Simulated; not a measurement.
System: Ca₂AsI, space group R-3m (No. 166).

The given structure:
```xyz
4
Lattice="2.1985 1.2693 7.4300 -2.1985 1.2693 7.4300 0.0000 -2.5386 7.4300" Properties=species:S:1:pos:R:3 pbc="T T T"
Ca    0.0000    0.0000    5.1557
Ca    0.0000    0.0000   17.1343
As    0.0000    0.0000   11.1450
I     0.0000    0.0000    0.0000
```

How it was computed, with an electronic-structure code: all atoms of one element of a crystal moved along a line, all else fixed, by plane-wave density functional theory with PAW datasets, free energies less that of the undisturbed cell; scalar-relativistic. Level: r2SCAN, no spin polarisation.

```csv
setting,value
wave cutoff,500 eV
k mesh,6×6×6
occupations,Gaussian
smearing width,0.05 eV
k shift,"(0, 0, 0) (mesh steps)"
start,as given
moved element,Ca
direction,"(-0.7532, -0.4349, -0.4936) (Cartesian unit vector)"
```

The points at displacement −0.075, −0.025, 0.05 and 0.1 follow from computed ones by symmetry.

Predict the energy change and force along the direction (sum over moved atoms) against displacement. The displacement takes the values −0.1000, −0.0750, −0.0500, −0.0250, 0.0000, 0.0250, 0.0500, 0.0625, 0.0750, 0.0875, 0.1000 Å.

The energy rises on both sides of the starting structure, which is therefore a minimum along this path. The energy change is 0.0278 eV/cell at displacement −0.1000 Å and 0.0278 eV/cell at 0.1000 Å; the lowest computed point is at displacement 0.0000 Å (0.0000 eV/cell). The force along the direction (sum over moved atoms) falls from 0.56 eV/Å at displacement −0.1000 Å to −0.56 eV/Å at 0.1000 Å, and changes sign near 0.000 Å. The harmonic force constant k (E = k x²/2 near the start) is 5.47 eV/Å².

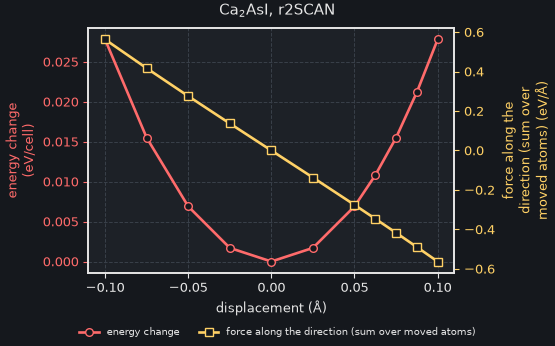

Note: reference crystal is not relaxed.

Time and hardware: 7 of the runs behind this (r2SCAN single point; inputs of 4 atoms) took 16 to 82 s of wall time each (median 55 s), on one thread of Arm Neoverse V1 or Arm Neoverse V2. Launch command: `dft run input.yaml --threads 1 --pin off --max-ram 2560MiB --backend cpu --events-out ev --progress --plain --runs-dir out`. The hosts were shared, so the times are rough. The program was a development build.
